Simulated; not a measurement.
Take the following structure.

```
S W C Cl H
1.0
     6.31441    0.00000    0.00000
    -3.15720    5.46844    0.00000
     0.00000    0.00000   23.00277
S W C Cl H
8 4 1 1 3
Direct
  0.66667 0.33333 0.33804
  0.66667 0.83333 0.33804
  0.16667 0.33333 0.33804
  0.16667 0.83333 0.33804
  0.66713 0.33403 0.47507
  0.66701 0.83286 0.47514
  0.16650 0.33360 0.47516
  0.16605 0.83288 0.47509
  0.33331 0.16669 0.40666
  0.33349 0.66679 0.40664
  0.83320 0.16653 0.40665
  0.83333 0.66671 0.40644
  0.35139 0.16719 0.61668
  0.51495 0.00284 0.61452
  0.46824 0.34880 0.59802
  0.18437 0.06602 0.59092
  0.30718 0.18112 0.66196
```

Question: Describe what this structure looks like.

Answer: The stoichiometry is H$_{3}$W$_{4}$CS$_{8}$Cl. Content of the cell: 3 H, 4 W, 1 C, 8 S, 1 Cl (Z = 1). S is coordinated by three W in a trigonal pyramidal arrangement at 2.41 Å. W is coordinated by six S in a trigonal prismatic arrangement at 2.41 Å. C is linked to three H and one Cl in a distorted tetrahedral arrangement (1.09 Å to H, 1.79 Å to Cl). Each Cl atom is coordinated by one C at 1.79 Å. The neighbours of H is one C at 1.09 Å. Some metal-metal contacts may not be counted.

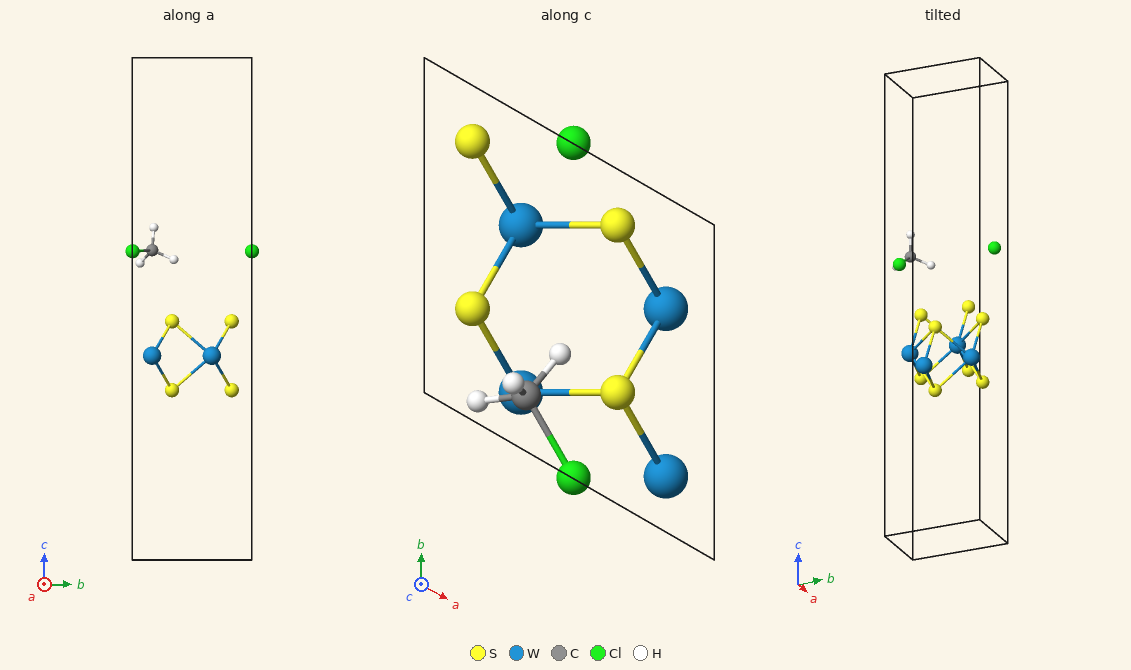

An orthographic ball-and-stick view of the structure, along the a axis, along the c axis and slightly off an axis. The simulation cell is outlined; an atom on or near a face, edge or corner is repeated at each equivalent position.

The cell started as a structure based on an entry of the Crystallography Open Database, from which, or from its relaxed cell, a slab was cut and an adsorbate added. The atoms were relaxed in a fixed cell with DFT PBE+D3(BJ), scalar-relativistic, plane waves, PAW, but for four held in place.

The PBE+D3(BJ) relaxation behind this (17 atoms in its input) took 11 min on 2 threads of Arm Neoverse V1, with a peak memory of 1.2 GiB. The command was `dft run input.yaml --threads 2 --pin off --max-ram 6144MiB --backend cpu --events-out ev --progress --plain --runs-dir out`. The host was shared, and the program was a development build.
